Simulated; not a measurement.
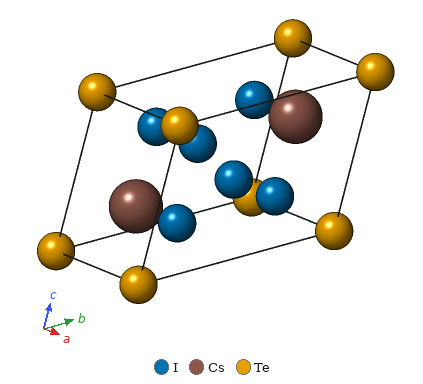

Spheres-only drawing of the structure, looking slightly off an axis. The frame is the simulation cell; atoms at its boundary are shown with their periodic copies.

```yaml
crystal:
  lattice:
    - [0.00000, 5.81731, 5.81731]
    - [5.81731, 0.00000, 5.81731]
    - [5.81731, 5.81731, 0.00000]
  atoms:
    - { symbol: I, position: [0.75000, 0.25000, 0.25000] }
    - { symbol: I, position: [0.25000, 0.75000, 0.25000] }
    - { symbol: I, position: [0.25000, 0.75000, 0.75000] }
    - { symbol: I, position: [0.75000, 0.25000, 0.75000] }
    - { symbol: I, position: [0.25000, 0.25000, 0.75000] }
    - { symbol: I, position: [0.75000, 0.75000, 0.25000] }
    - { symbol: Cs, position: [0.25000, 0.25000, 0.25000] }
    - { symbol: Cs, position: [0.75000, 0.75000, 0.75000] }
    - { symbol: Te, position: [0.00000, 0.00000, 0.00000] }
```

Electronic-structure method: DFT, PAW plane waves, r2SCAN. Parameters: E_cut = 500 eV, k-points on a 4×4×4 grid, Fermi-Dirac smearing of 0.1 eV, no spin polarisation.

Question: Predict the Bader charges.

Answer: Cs +0.84 e; Te +0.93 e; I -0.44 e.

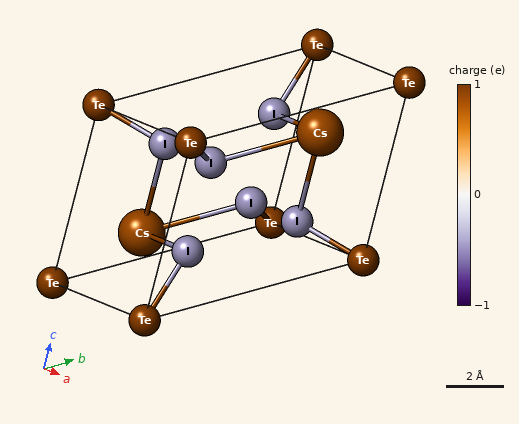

The atoms coloured by those charges.

Where the cell comes from: a structure as deposited in the Crystallography Open Database, scaled to 98.3 % of the listed volume. No relaxation was applied. It was run through an electronic-structure code as a DFT input.

Timing: the run behind this (9 atoms in its input) took 91 s of wall time on one thread (processor not recorded). The program was a development build.
